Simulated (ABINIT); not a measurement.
# Cl (Cmce) in ABINIT: a series of runs

Runs on Cl. Level: r2SCAN. Tasks: single point.

All numbers are computed with ABINIT 10.8.3 (patched build); they aren't measurements. Logs are shortened: lines on timing, memory, paths and dates and some standing lists are left out, and cuts for length are marked. The log counts tension as positive stress, the text compression.

## Step 1: The structure

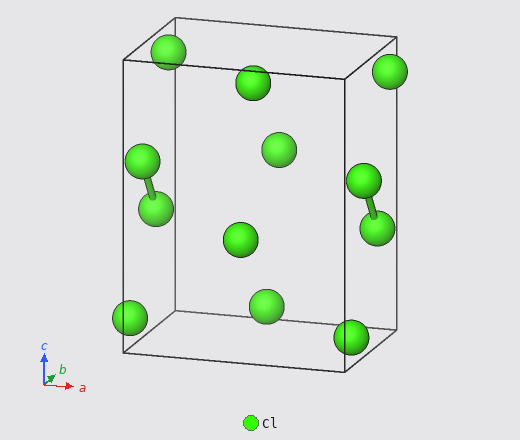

The structure, seen slightly off an axis (chlorine green).

## Step 2: Single point, r2SCAN

run.abi reads:

```
pp_dirpath "./"
pseudos "Cl.GGA_PBE-dft.xml"

acell 3*1.0 Angstrom
rprim
     3.1450000000    -2.2500000000     0.0000000000
     3.1450000000     2.2500000000     0.0000000000
     0.0000000000     0.0000000000     8.2100000000
ntypat 1
znucl 17
natom 4
typat 1 1 1 1
xred
     0.3700000000     0.6300000000     0.4000000000
     0.1300000000     0.8700000000     0.9000000000
     0.6300000000     0.3700000000     0.6000000000
     0.8700000000     0.1300000000     0.1000000000
chkprim 0
chksymtnons 0
tolsym 1.0e-6

ecut 18.0
pawecutdg 36.0
pawovlp -1

kptopt 1
ngkpt 6 6 3
nshiftk 1
shiftk 0.0 0.0 0.0

ixc -497498
usekden 1
pawxcdev 0

nband 18
occopt 3
tsmear 0.05 eV

nstep 100
tolvrs 1.0e-7

iomode 3
prtwf 0
prteig 0
prtebands 0
enunit 2
prtvol 2
prtden 1
prtvha 1
prtvclmb 1
prtpot 1
```

Potentials or basis: unnamed-code PAW PBE default generated set, frozen core.

Launch:

```bash
$ mpirun --bind-to none -np 4 abinit run.abi > log 2>&1
```

run.abo:

```text
[... set-up lines left out ...]
 ETOT  1  -50.958814919138    -5.096E+01 2.336E-02 7.408E+00
 ETOT  2  -50.688835028384     2.700E-01 4.720E-03 1.074E+00
 ETOT  3  -50.687900954582     9.341E-04 8.290E-04 1.725E-02
 ETOT  4  -50.688058426241    -1.575E-04 3.230E-04 4.451E-03
 ETOT  5  -50.688121117513    -6.269E-05 2.375E-04 2.758E-04
 ETOT  6  -50.688122222773    -1.105E-06 6.977E-05 3.216E-05
 ETOT  7  -50.688122754216    -5.314E-07 5.189E-05 2.432E-06
 ETOT  8  -50.688122781331    -2.712E-08 2.328E-05 5.062E-07
 ETOT  9  -50.688122788919    -7.588E-09 3.450E-05 2.690E-08

 At SCF step    9       nres2   =  2.69E-08 < tolvrs=  1.00E-07 =>converged.

Result for kinetic energy density :

--------------------------------------------------------------------------------
 Total kinetic energy density [Ha/Bohr^3]
)     Maximum=    7.9896E-01  at reduced coord.    0.1250    0.8750    0.9000
)     Minimum=    8.7357E-04  at reduced coord.    0.2500    0.4750    0.1444
   Integrated=    2.3390E+01
--------------------------------------------------------------------------------

 Cartesian components of stress tensor (hartree/bohr^3)
  sigma(1 1)= -4.33664201E-06  sigma(3 2)=  0.00000000E+00
  sigma(2 2)=  2.81133392E-05  sigma(3 1)=  0.00000000E+00
  sigma(3 3)=  4.66271842E-05  sigma(2 1)=  0.00000000E+00

--- !ResultsGS
iteration_state: {dtset: 1, }
comment   : Summary of ground state results
lattice_vectors:
- [  5.9431887,  -4.2518838,   0.0000000, ]
- [  5.9431887,   4.2518838,   0.0000000, ]
- [  0.0000000,   0.0000000,  15.5146515, ]
lattice_lengths: [   7.30753,    7.30753,   15.51465, ]
lattice_angles: [ 90.000,  90.000,  71.161, ] # degrees, (23, 13, 12)
lattice_volume:   7.8410265E+02
convergence: {deltae: -7.588E-09, res2:  2.690E-08, residm:  3.450E-05, diffor: null, }
etotal    :  -5.06881228E+01
entropy   :   0.00000000E+00
fermie    :  -2.70167314E-02
cartesian_stress_tensor: # hartree/bohr^3
- [ -4.33664201E-06,   0.00000000E+00,   0.00000000E+00, ]
- [  0.00000000E+00,   2.81133392E-05,   0.00000000E+00, ]
- [  0.00000000E+00,   0.00000000E+00,   4.66271842E-05, ]
pressure_GPa:  -6.9045E-01
xred      :
- [  3.7000E-01,   6.3000E-01,   4.0000E-01, Cl]
- [  1.3000E-01,   8.7000E-01,   9.0000E-01, Cl]
- [  6.3000E-01,   3.7000E-01,   6.0000E-01, Cl]
- [  8.7000E-01,   1.3000E-01,   1.0000E-01, Cl]
cartesian_forces: # hartree/bohr
- [ -9.97080136E-20,  -3.42158785E-03,   2.20794632E-03, ]
- [  6.21860798E-20,   3.42158785E-03,   2.20794632E-03, ]
- [ -8.71220365E-21,   3.42158785E-03,  -2.20794632E-03, ]
- [  4.62341375E-20,  -3.42158785E-03,  -2.20794632E-03, ]
force_length_stats: {min:   4.07213585E-03, max:   4.07213585E-03, mean:   4.07213585E-03, }
...

 Integrated electronic density in atomic spheres:
 ------------------------------------------------
 Atom  Sphere_radius  Integrated_density
    1        2.42074          6.19013812
    2        2.42074          6.19013812
    3        2.42074          6.19013812
    4        2.42074          6.19013812

================================================================================

 ----iterations are completed or convergence reached----

 Mean square residual over all n,k,spin=   21.860E-08; max=  34.496E-06
   0.0000  0.0000  0.0000    1  1.41828E-11 kpt; spin; max resid(k); each band:
  1.42E-11 1.19E-11 7.33E-12 1.25E-11 6.47E-12 5.55E-12 2.48E-12 1.95E-12
  7.60E-14 8.00E-14 5.41E-12 2.71E-12 7.11E-14 7.39E-14 4.14E-12 5.72E-12
  1.09E-11 8.96E-12
   0.1667  0.0000  0.0000    1  1.20113E-10 kpt; spin; max resid(k); each band:
  1.39E-11 1.17E-11 8.22E-12 1.25E-11 6.41E-12 5.40E-12 3.35E-12 4.00E-12
  1.60E-12 2.13E-12 5.02E-12 2.35E-12 1.34E-13 2.93E-13 5.12E-12 5.74E-12
  1.38E-11 1.20E-10
   0.3333  0.0000  0.0000    1  3.78260E-10 kpt; spin; max resid(k); each band:
  1.32E-11 1.20E-11 9.52E-12 1.25E-11 6.19E-12 5.88E-12 4.81E-12 6.81E-12
  4.06E-12 3.47E-12 3.82E-12 2.22E-12 3.71E-12 3.07E-12 6.41E-12 6.10E-12
  3.24E-11 3.78E-10
   0.5000  0.0000  0.0000    1  1.69073E-11 kpt; spin; max resid(k); each band:
  1.20E-11 1.20E-11 1.16E-11 1.16E-11 6.08E-12 6.08E-12 6.48E-12 6.48E-12
  4.27E-12 4.27E-12 2.44E-12 2.44E-12 3.51E-12 3.51E-12 6.35E-12 6.35E-12
  1.59E-11 1.69E-11
   0.1667  0.1667  0.0000    1  2.09012E-09 kpt; spin; max resid(k); each band:
[... 72 lines left out ...]
  1.02E-11 9.33E-12 1.05E-11 1.18E-11 5.45E-12 5.47E-12 3.00E-12 2.16E-12
  2.67E-12 3.04E-12 5.74E-12 3.54E-12 2.55E-12 1.30E-12 6.99E-12 7.59E-12
  4.41E-09 6.01E-08
[... 57 lines left out ...]
   0.21803    0.23022
      occupation numbers for kpt#   2
   2.00000    2.00000    2.00000    2.00000    2.00000    2.00000    2.00000    2.00000
   2.00000    2.00000    2.00000    2.00000    2.00000    2.00000    0.00000    0.00000
   0.00000    0.00000
 kpt#   3, nband= 18, wtk=  0.03704, kpt=  0.3333  0.0000  0.0000 (reduced coord)
[... 176 lines left out ...]
  -0.70559   -0.70457   -0.55251   -0.55027   -0.26705   -0.26422   -0.20738   -0.20057
  -0.19970   -0.19643   -0.10016   -0.09330   -0.08663   -0.08528    0.03350    0.03589
   0.28011    0.28765
      occupation numbers for kpt#  25
   2.00000    2.00000    2.00000    2.00000    2.00000    2.00000    2.00000    2.00000
   2.00000    2.00000    2.00000    2.00000    2.00000    2.00000    0.00000    0.00000
   0.00000    0.00000
 kpt#  26, nband= 18, wtk=  0.01852, kpt=  0.5000  0.5000  0.3333 (reduced coord)
  -0.70586   -0.70317   -0.55204   -0.54556   -0.26864   -0.26093   -0.22092   -0.21172
  -0.18650   -0.18457   -0.10975   -0.10568   -0.09971   -0.08798    0.02787    0.03151
   0.26358    0.26820
      occupation numbers for kpt#  26
   2.00000    2.00000    2.00000    2.00000    2.00000    2.00000    2.00000    2.00000
   2.00000    2.00000    2.00000    2.00000    2.00000    2.00000    0.00000    0.00000
   0.00000    0.00000
 Fermi (or HOMO) energy (eV) =  -0.73516   Average Vxc (eV)=  -8.27996
 Eigenvalues (   eV  ) for nkpt=  26  k points:
 kpt#   1, nband= 18, wtk=  0.00926, kpt=  0.0000  0.0000  0.0000 (reduced coord)
 -19.47867  -19.27150  -15.28210  -14.72715   -7.59260   -6.76776   -4.87529   -4.75841
  -4.41506   -4.40581   -2.86574   -2.56813   -2.31489   -2.22277    0.69521    1.26724
   5.42604    5.97041
 kpt#   2, nband= 18, wtk=  0.03704, kpt=  0.1667  0.0000  0.0000 (reduced coord)
 -19.42971  -19.24819  -15.24992  -14.77362   -7.58508   -6.82770   -5.04132   -5.03674
  -4.55304   -4.55142   -2.68547   -2.46568   -2.36521   -2.28018    0.70322    1.23394
   5.93277    6.26461
 kpt#   3, nband= 18, wtk=  0.03704, kpt=  0.3333  0.0000  0.0000 (reduced coord)
 -19.31826  -19.21086  -15.16369  -14.89423   -7.52701   -7.03103   -5.51452   -5.39642
  -4.68087   -4.66439   -2.57899   -2.54530   -2.40211   -2.29824    0.86603    1.17076
   6.72754    6.86730
 kpt#   4, nband= 18, wtk=  0.01852, kpt=  0.5000  0.0000  0.0000 (reduced coord)
 -19.22622  -19.22622  -15.03911  -15.03911   -7.33066   -7.33066   -5.62463   -5.62463
  -4.70536   -4.70536   -2.66548   -2.66548   -2.30602   -2.30602    1.06924    1.06924
   6.74058    6.74058
 kpt#   5, nband= 18, wtk=  0.01852, kpt=  0.1667  0.1667  0.0000 (reduced coord)
[... 72 lines left out ...]
 -19.26477  -19.18348  -15.05274  -14.85075   -7.35540   -7.08733   -5.64032   -5.47319
  -4.99299   -4.97019   -3.00132   -2.74985   -2.60638   -2.30573    0.79160    0.92062
   7.34691    7.49597
 kpt#  24, nband= 18, wtk=  0.07407, kpt=  0.5000  0.3333  0.3333 (reduced coord)
 -19.21661  -19.15312  -15.03611  -14.88482   -7.32053   -7.11703   -5.83625   -5.64407
  -5.18455   -5.09071   -2.89664   -2.71276   -2.59381   -2.35042    0.81088    0.92556
   7.29107    7.51307
 kpt#  25, nband= 18, wtk=  0.03704, kpt= -0.3333  0.3333  0.3333 (reduced coord)
 -19.20019  -19.17234  -15.03465  -14.97360   -7.26670   -7.18988   -5.64305   -5.45772
  -5.43415   -5.34506   -2.72552   -2.53875   -2.35737   -2.32051    0.91160    0.97672
   7.62230    7.82737
 kpt#  26, nband= 18, wtk=  0.01852, kpt=  0.5000  0.5000  0.3333 (reduced coord)
 -19.20753  -19.13419  -15.02178  -14.84533   -7.31000   -7.10036   -6.01151   -5.76130
  -5.07480   -5.02242   -2.98648   -2.87572   -2.71337   -2.39414    0.75838    0.85734
   7.17233    7.29805
 Total charge density [el/Bohr^3]
)     Maximum=    2.9611E-01  at reduced coord.    0.2500    0.9000    0.9000
)Next maximum=    2.9611E-01  at reduced coord.    0.1000    0.7500    0.9000
)     Minimum=   -4.3730E-02  at reduced coord.    0.8750    0.1250    0.1000
)Next minimum=   -4.3730E-02  at reduced coord.    0.3750    0.6250    0.4000
   Integrated=    2.8000E+01

--- !EnergyTerms
iteration_state     : {dtset: 1, }
comment             : Components of total free energy in Hartree
kinetic             :  2.33897390223269E+01
hartree             :  1.26244278710814E+01
xc                  : -1.51223979509805E+01
Ewald energy        : -4.52935173226236E+01
psp_core            :  2.25421843605740E+00
local_psp           : -4.33897912416981E+01
PAW spherical_terms :  1.48491612351869E+01
internal            : -5.06881599506496E+01
'-kT*entropy'       : -1.95594920781636E-15
total_energy        : -5.06881599506496E+01
total_energy_eV     : -1.37929509851519E+03
...

--- !EnergyTermsDC
iteration_state     : {dtset: 1, }
comment             : '"Double-counting" decomposition of free energy'
band_energy         : -8.35201615323406E+00
Ewald energy        : -4.52935173226236E+01
psp_core            :  2.25421843605740E+00
xc_dc               : -9.23103700052100E+00
PAW spherical_terms :  9.93422925140236E+00
internal            : -5.06881227889189E+01
'-kT*entropy'       : -1.95594920781636E-15
total_energy_dc     : -5.06881227889189E+01
total_energy_dc_eV  : -1.37929408729298E+03
...

--- !EnergyTermsWithPAWCore
iteration_state     : {dtset: 1, }
comment             : 'Components of total free energy, including PAW core contributions'
Total energy        : -1.84070528330289E+03
Total energy DC     : -1.84070524614116E+03
Total energy (eV)   : -5.00881424289729E+04
Total energy DC (eV): -5.00881414177507E+04
...

 Cartesian components of stress tensor (hartree/bohr^3)
  sigma(1 1)= -4.33664201E-06  sigma(3 2)=  0.00000000E+00
  sigma(2 2)=  2.81133392E-05  sigma(3 1)=  0.00000000E+00
  sigma(3 3)=  4.66271842E-05  sigma(2 1)=  0.00000000E+00

-Cartesian components of stress tensor (GPa)         [Pressure= -6.9045E-01 GPa]
- sigma(1 1)= -1.27588413E-01  sigma(3 2)=  0.00000000E+00
- sigma(2 2)=  8.27122997E-01  sigma(3 1)=  0.00000000E+00
- sigma(3 3)=  1.37181912E+00  sigma(2 1)=  0.00000000E+00

== END DATASET(S) ==============================================================
================================================================================

 -outvars: echo values of variables after computation  --------
            acell      1.8897261259E+00  1.8897261259E+00  1.8897261259E+00 Bohr
           etotal     -5.0688122789E+01
            fcart     -9.9708013594E-20 -3.4215878501E-03  2.2079463159E-03
                       6.2186079796E-20  3.4215878501E-03  2.2079463159E-03
                      -8.7122036542E-21  3.4215878501E-03 -2.2079463159E-03
                       4.6234137452E-20 -3.4215878501E-03 -2.2079463159E-03
            rprim      3.1450000000E+00 -2.2500000000E+00  0.0000000000E+00
                       3.1450000000E+00  2.2500000000E+00  0.0000000000E+00
                       0.0000000000E+00  0.0000000000E+00  8.2100000000E+00
           strten     -4.3366420102E-06  2.8113339239E-05  4.6627184159E-05
                       0.0000000000E+00  0.0000000000E+00  0.0000000000E+00
           xangst      3.1450000000E+00  5.8500000000E-01  3.2840000000E+00
                       3.1450000000E+00  1.6650000000E+00  7.3890000000E+00
                       3.1450000000E+00 -5.8500000000E-01  4.9260000000E+00
                       3.1450000000E+00 -1.6650000000E+00  8.2100000000E-01
             xred      3.7000000000E-01  6.3000000000E-01  4.0000000000E-01
                       1.3000000000E-01  8.7000000000E-01  9.0000000000E-01
                       6.3000000000E-01  3.7000000000E-01  6.0000000000E-01
                       8.7000000000E-01  1.3000000000E-01  1.0000000000E-01
 Calculation completed.
```

Wall time 56 s (4 MPI ranks of Arm Neoverse V1, shared host); peak memory 0.92 GiB.

Results:

* Free energy: -1379.2941 eV
* Pressure: -0.7 GPa
* Largest force: 0.209 eV/Å
* Band gap on the k mesh: 2.86 eV, indirect (least direct gap 2.92 eV)

Forces on the atoms (eV/Å):
```
Cl   0.000 -0.176  0.114
Cl   0.000  0.176  0.114
Cl   0.000  0.176 -0.114
Cl   0.000 -0.176 -0.114
```

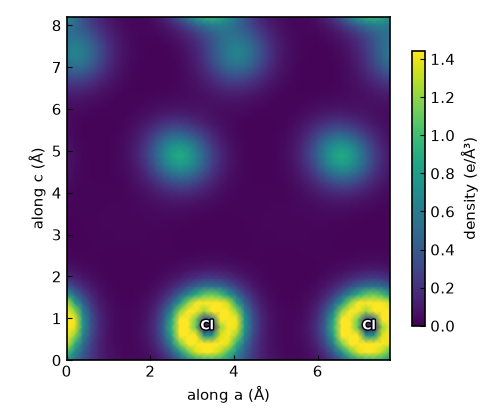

Electron density as the program wrote it (valence pseudo-density with compensation charges) in the ac plane at y = 0.130 (fractional), which holds Cl.

Caveat: the atomic spheres overlap; totals of a meta-GGA on PAW files have another zero than those of a GGA; the PAW data sets were made with another functional, which shifts forces and pressure a little; an odd mesh through Γ misses points on the zone boundary, where band edges often lie.

## Step 3: Single point, r2SCAN

Changes to run.abi since step 2:

```diff
@@ -1,3 +1,3 @@
 pp_dirpath "./"
-pseudos "Cl.GGA_PBE-dft.xml"
+pseudos "Cl.GGA_PBE-JTH.xml"
 
@@ -21,5 +21,4 @@
 
-ecut 18.0
-pawecutdg 36.0
-pawovlp -1
+ecut 30.0
+pawecutdg 52.0
```

Potentials or basis: JTH PAW PBE v2.0.

Launch:

```bash
$ mpirun --bind-to none -np 4 abinit run.abi > log 2>&1
```

run.abo:

```text
.Version 10.8.3 of ABINIT
 Symmetries : space group Cm c a (# 64); Bravais oC (1-face-center ortho.)
================================================================================
 Values of the parameters that define the memory need of the present run
     intxc =       0    ionmov =       0      iscf =      17    lmnmax =       8
     lnmax =       4     mgfft =      80  mpssoang =       2    mqgrid =    5037
     natom =       4  nloc_mem =       2    nspden =       1   nspinor =       1
    nsppol =       1      nsym =       8    n1xccc =       1    ntypat =       1
    occopt =       3   xclevel =       2
       mpw =        6190          nfft =      128000          nkpt =          26
Pmy_natom=         1
 PAW method is used; the additional fine FFT grid is defined by:
   mgfftf=       108    nfftf =    248832
================================================================================
================================================================================

--------------------------------------------------------------------------------
[... 690 lines left out ...]
 -outvars: echo values of variables after computation  --------
            acell      1.8897261259E+00  1.8897261259E+00  1.8897261259E+00 Bohr
           etotal     -5.0744611030E+01
            fcart     -1.0471576282E-19 -2.5191655062E-03  4.0899239663E-04
                      -9.5436496853E-20  2.5191655062E-03  4.0899239663E-04
                       1.5892587144E-19  2.5191655062E-03 -4.0899239663E-04
                       4.1226388229E-20 -2.5191655062E-03 -4.0899239663E-04
            rprim      3.1450000000E+00 -2.2500000000E+00  0.0000000000E+00
                       3.1450000000E+00  2.2500000000E+00  0.0000000000E+00
                       0.0000000000E+00  0.0000000000E+00  8.2100000000E+00
           strten     -1.2972420335E-06  2.2080994128E-05  3.4118089145E-05
                       0.0000000000E+00  0.0000000000E+00  0.0000000000E+00
           xangst      3.1450000000E+00  5.8500000000E-01  3.2840000000E+00
                       3.1450000000E+00  1.6650000000E+00  7.3890000000E+00
                       3.1450000000E+00 -5.8500000000E-01  4.9260000000E+00
                       3.1450000000E+00 -1.6650000000E+00  8.2100000000E-01
             xred      3.7000000000E-01  6.3000000000E-01  4.0000000000E-01
                       1.3000000000E-01  8.7000000000E-01  9.0000000000E-01
                       6.3000000000E-01  3.7000000000E-01  6.0000000000E-01
                       8.7000000000E-01  1.3000000000E-01  1.0000000000E-01
 Calculation completed.
```

Run time: 77 s. Hardware: 4 MPI ranks of Arm Neoverse V1, shared host; peak memory 0.88 GiB.

Results:

```
Free energy                                           : -1380.8312 eV
Pressure                                              : -0.5 GPa
Largest force                                         : 0.131 eV/Å
Band gap on the k mesh                                : 2.84 eV, indirect (least direct gap 2.90 eV)
Valence electrons inside the program's atomic spheres : Cl 4.29 (radii [0.9544] Å)
```

Forces in eV/Å, atoms in the order of the input:
```
Cl   0.000 -0.130  0.021
Cl   0.000  0.130  0.021
Cl   0.000  0.130 -0.021
Cl   0.000 -0.130 -0.021
```

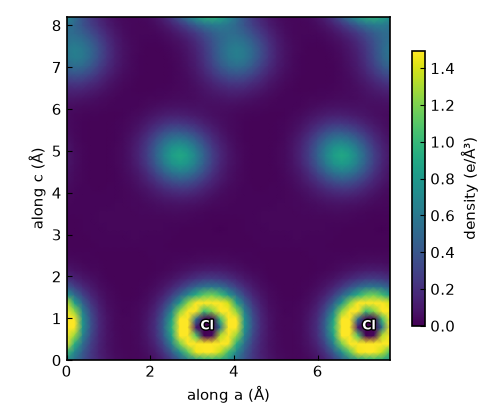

Electron density as the program wrote it (valence pseudo-density with compensation charges) in the ac plane at y = 0.130 (fractional), which holds Cl.

Caveat: totals of a meta-GGA on PAW files have another zero than those of a GGA; the PAW data sets were made with another functional, which shifts forces and pressure a little; an odd mesh through Γ misses points on the zone boundary, where band edges often lie. r2SCAN opens gaps a little over a GGA but as a rule still falls short of measured ones.

[end of part 1 of 2]
